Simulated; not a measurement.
```yaml
crystal:
  lattice:
    - [3.10332, 0.00000, 0.00000]
    - [-1.55166, 2.68756, 0.00000]
    - [0.00000, 0.00000, 15.13045]
  atoms:
    - { symbol: Zn, position: [0.33333, 0.66667, 0.16667] }
    - { symbol: Zn, position: [0.00000, 0.00000, 0.50000] }
    - { symbol: Zn, position: [0.66667, 0.33333, 0.83333] }
    - { symbol: Mg, position: [0.00000, 0.00000, 0.00000] }
    - { symbol: Mg, position: [0.66667, 0.33333, 0.33333] }
    - { symbol: Mg, position: [0.33333, 0.66667, 0.66667] }
    - { symbol: O, position: [0.66667, 0.33333, 0.08042] }
    - { symbol: O, position: [0.33333, 0.66667, 0.41375] }
    - { symbol: O, position: [0.00000, 0.00000, 0.74709] }
    - { symbol: O, position: [0.00000, 0.00000, 0.25291] }
    - { symbol: O, position: [0.66667, 0.33333, 0.58625] }
    - { symbol: O, position: [0.33333, 0.66667, 0.91958] }
```

Space group R-3m; a cell that goes back to a database of computed crystals (as listed there, or changed since), not necessarily the ambient phase; computed pressure about −14 GPa in this cell.

The calculation used an electronic-structure code, Kohn-Sham DFT of a periodic cell, PBEsol, built-in PAW.

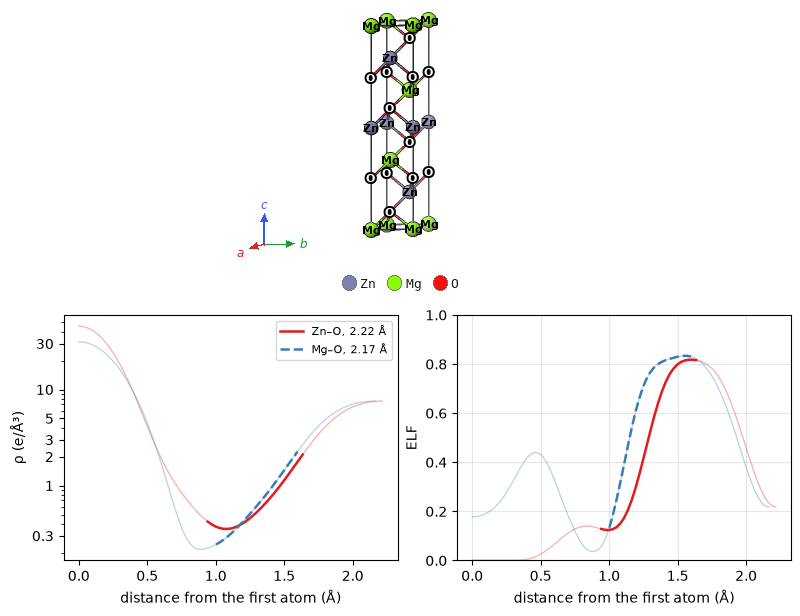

MgZnO$_{2}$. Valence charge density (pseudo) and ELF along straight lines between neighbouring atoms. Thin, pale parts lie inside the atomic spheres. The structure is drawn too.

In a PAW calculation such maps are meaningful between the atoms, not at the nuclei.

### What can be read from the curves?

Zn–O (2.22 Å): ρ is about 0.36 e/Å³ halfway; the ELF peaks at about 0.80 in the valence shell of O, 0.6 Å from its nucleus, and drops to about 0.10 between the two atoms (no localised pair shows between them).
Mg–O (2.17 Å): the density is about 0.29 e/Å³ at the midpoint; the ELF peaks at about 0.85 in the valence shell of O, 0.6 Å from its nucleus, and is about 0.30 at the midpoint; a largely ionic contact.

Run time: a run of the PBEsol single point behind this (4 atoms in its input) took 4.7 s of wall time on one thread of Intel Xeon at 2.3 GHz, with a peak memory of 0.41 GiB. The command was `dft run input.yaml --threads 1 --pin off --max-ram 3584MiB --backend cpu --events-out ev --progress --plain --runs-dir out`. The host was shared, and the program was a development build.
